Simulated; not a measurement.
# NbC (Niobocarbide): further runs on the relaxed cell, part 2 of 2

This session takes NbC (Niobocarbide) and sets out to compute bands, density of states and charges, compare with the cell as listed and measure the bulk modulus from energies at several volumes.

DFT PBE, scalar-relativistic, plane waves, PAW. Earlier steps stand in the parts before.

### 8 Point at V/V0 = 0.91

Input file input.yaml:

```yaml
crystal:
  lattice:
    - [0.0, 2.1731412064, 2.1731412064]
    - [2.1731412064, 0.0, 2.1731412064]
    - [2.1731412064, 2.1731412064, 0.0]
  atoms:
    - { symbol: Nb, position: [0.0, 0.0, 0.0] }
    - { symbol: C, position: [0.5, 0.5, 0.5] }
basis:
  ecutwfc: 420
kpoints:
  mp_grid: { grid: [16, 16, 16] }
hamiltonian:
  xc: pbe
scf:
  occupations: { method: gaussian, width: 0.1 }
output:
  forces: true
  stress: true
  eigenvalues: true
```

The run is started by

```sh
$ dft run input.yaml --threads 1 --pin off --max-ram 2560MiB --backend cpu --events-out ev --progress --plain --runs-dir out
```

Log (excerpt; [...] marks lines left out):

```text
[...]
SCF converged after 6 iterations
Free energy (F): -4804.116186 eV
[...]
E sigma→0 (E₀):  -4804.114555 eV
Entropy (-TS):   -0.003262 eV (-1.631 meV/atom)
Fermi energy:    20.594097 eV
[...]
--- Forces (eV/Å), atoms counted from 1 ---
  atom   1  Nb    -0.00000000     0.00000000    -0.00000000
  atom   2  C      0.00000000    -0.00000000    -0.00000000
[...]
--- Stress (GPa, compression-positive) ---
       34.517802      -0.000000      -0.000000
        0.000000      34.517802       0.000000
        0.000000       0.000000      34.517802
  P = ⅓ Tr σ = 34.5178 GPa (345.178 kbar)
--- Band table (eV; the first three rows and the last of 145) ---
  k-point 0: bands = ["-34.9798", "-10.6261", "-10.6261", "-10.6261", "6.7508", "19.1479", "19.1479", "19.1479", "20.3149", "20.3149", "20.3149", "21.0418", "21.0418"]
[...]
```

It took 2.6 s on 1 thread of Intel Xeon Platinum 8259CL at 2.50GHz (Skylake/Cascade Lake), shared host; peak memory 0.46 GiB.

### 9 Volume × 1.10

input.yaml, as its differences from that of step 8:

```diff
@@ -2,5 +2,5 @@
   lattice:
-    - [0.0, 2.1731412064, 2.1731412064]
-    - [2.1731412064, 0.0, 2.1731412064]
-    - [2.1731412064, 2.1731412064, 0.0]
+    - [0.0, 2.3149327432, 2.3149327432]
+    - [2.3149327432, 0.0, 2.3149327432]
+    - [2.3149327432, 2.3149327432, 0.0]
   atoms:
```

The run is started by

```sh
$ dft run input.yaml --threads 1 --pin off --max-ram 2560MiB --backend cpu --events-out ev --progress --plain --runs-dir out
```

Log (excerpt; [...] marks lines left out):

```text
Warning: RAYON_NUM_THREADS=1 ignored (pool sized by the plan → 1); use --threads N
[...]
[... 4 set-up lines as earlier in the session ...]
[...]
Crystal: 2 atoms, lattice volume = 24.811 Å³
Basis set: ecut = 420 eV, 531 PW (Γ), exchange–correlation on 48×48×48 points (8 copies of the dense FFT grid, shifted against one another)
Bands: 13, of which v1, the nominal top of the filled ones, is band 9 counted from 1 (8 counted from 0)
[... 2 set-up lines as earlier in the session ...]
k-points: 145 of 4096
[...]
SCF iter   1: F=—  HF=-4804.141031 eV  |F-HF|=—  |Δ(HF+E_count)|=         —  Δρ=5.63e-3  dr2=1.11e-2  ethr=1.77e-3  ⟨swp⟩=5.1  Hψ=9498  notcnv=0
[...]
SCF iter   6: F=-4804.138677 eV  HF=-4804.138677 eV  |F-HF|=4.04e-10  |Δ(HF+E_count)|=   6.08e-8  Δρ=2.44e-6  dr2=1.23e-9  ethr=3.88e-10  ⟨swp⟩=3.1  Hψ=7018  notcnv=0
[...]
SCF converged after 6 iterations
Free energy (F): -4804.138677 eV
[...]
E sigma→0 (E₀):  -4804.136591 eV
Entropy (-TS):   -0.004172 eV (-2.086 meV/atom)
Fermi energy:    16.649432 eV
[...]
--- Forces (eV/Å), atoms counted from 1 ---
  atom   1  Nb    -0.00000000     0.00000000    -0.00000000
  atom   2  C      0.00000000     0.00000000     0.00000000
[...]
--- Stress (GPa, compression-positive) ---
      -23.379475       0.000000       0.000000
        0.000000     -23.379475       0.000000
        0.000000       0.000000     -23.379475
  P = ⅓ Tr σ = -23.3795 GPa (-233.795 kbar)
--- Band table (eV; the first three rows and the last of 145) ---
  k-point 0: bands = ["-39.2571", "-15.0379", "-15.0379", "-15.0379", "3.8058", "15.5268", "15.5268", "15.5268", "16.5267", "16.5267", "16.5267", "16.9332", "16.9332"]
[...]
```

Wall time 2.8 s (1 thread of Intel Xeon Platinum 8259CL at 2.50GHz (Skylake/Cascade Lake), shared host); peak memory 0.44 GiB.

### 10 The cell scaled to 0.88 of its volume

input.yaml, as its differences from that of step 9:

```diff
@@ -2,5 +2,5 @@
   lattice:
-    - [0.0, 2.3149327432, 2.3149327432]
-    - [2.3149327432, 0.0, 2.3149327432]
-    - [2.3149327432, 2.3149327432, 0.0]
+    - [0.0, 2.1489931943, 2.1489931943]
+    - [2.1489931943, 0.0, 2.1489931943]
+    - [2.1489931943, 2.1489931943, 0.0]
   atoms:
```

The run is started by

```sh
$ dft run input.yaml --threads 1 --pin off --max-ram 2560MiB --backend cpu --events-out ev --progress --plain --runs-dir out
```

Log (excerpt; [...] marks lines left out):

```text
[...]
SCF converged after 6 iterations
Free energy (F): -4803.938223 eV
[...]
E sigma→0 (E₀):  -4803.936677 eV
Entropy (-TS):   -0.003091 eV (-1.546 meV/atom)
Fermi energy:    21.353280 eV
[...]
--- Forces (eV/Å), atoms counted from 1 ---
  atom   1  Nb    -0.00000000     0.00000000    -0.00000000
  atom   2  C      0.00000000    -0.00000000     0.00000000
[...]
--- Stress (GPa, compression-positive) ---
       50.162519       0.000000      -0.000000
       -0.000000      50.162519       0.000000
       -0.000000      -0.000000      50.162519
  P = ⅓ Tr σ = 50.1625 GPa (501.625 kbar)
--- Band table (eV; the first three rows and the last of 145) ---
  k-point 0: bands = ["-34.1687", "-9.7761", "-9.7761", "-9.7761", "7.3501", "19.8397", "19.8397", "19.8397", "21.0451", "21.0451", "21.0451", "21.8325", "21.8325"]
[...]
```

Run time: 2.8 s. Hardware: 1 thread of Intel Xeon Platinum 8259CL at 2.50GHz (Skylake/Cascade Lake), shared host; peak memory 0.46 GiB.

### 11 Fit of the equation of state

```csv
volume (Å³/atom),energy above the lowest point (meV/atom),pressure (GPa),gap on the mesh (eV)
9.924,189.6,50.16,0.00
10.263,100.7,34.52,0.00
10.601,42.3,21.16,0.00
10.939,10.0,9.75,0.00
11.278,0.0,-0.01,0.00
11.616,9.1,-8.35,0.00
11.954,34.5,-15.48,0.00
12.406,89.6,-23.38,0.00
```

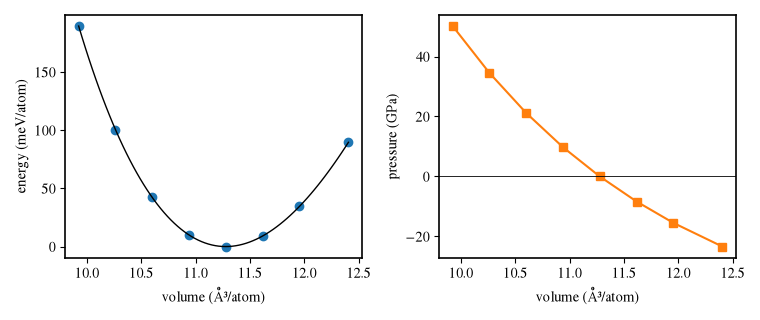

Energy with the third-order Birch-Murnaghan fit and pressure against volume.

### 12 What came out

This closing draws on all 2 parts.

```
                     quantity                                                           value
                          gap                                                    none (metal)
    states at the Fermi level                                            0.74 per eV per cell
                Bader charges                                             Nb +1.75, C -1.75 e
                  listed cell  1.2 meV/atom above the relaxed cell, 3.3 GPa, gap none (metal)
equilibrium volume of the fit                                                   11.28 Å³/atom
                 bulk modulus                                                         300 GPa
      its pressure derivative                                                             4.2
```

In words: There is no gap at this level. Of the projected weight within 0.25 eV of the Fermi level, the largest part is Nb 4d (73 %). Charge transfer between the atoms is strong (Bader charges up to 1.8 e). The listed cell costs 1.2 meV/atom and carries a pressure of 3.3 GPa at this level. The fit puts the minimum at 11.28 Å³/atom with B = 300 GPa and B' = 4.2.
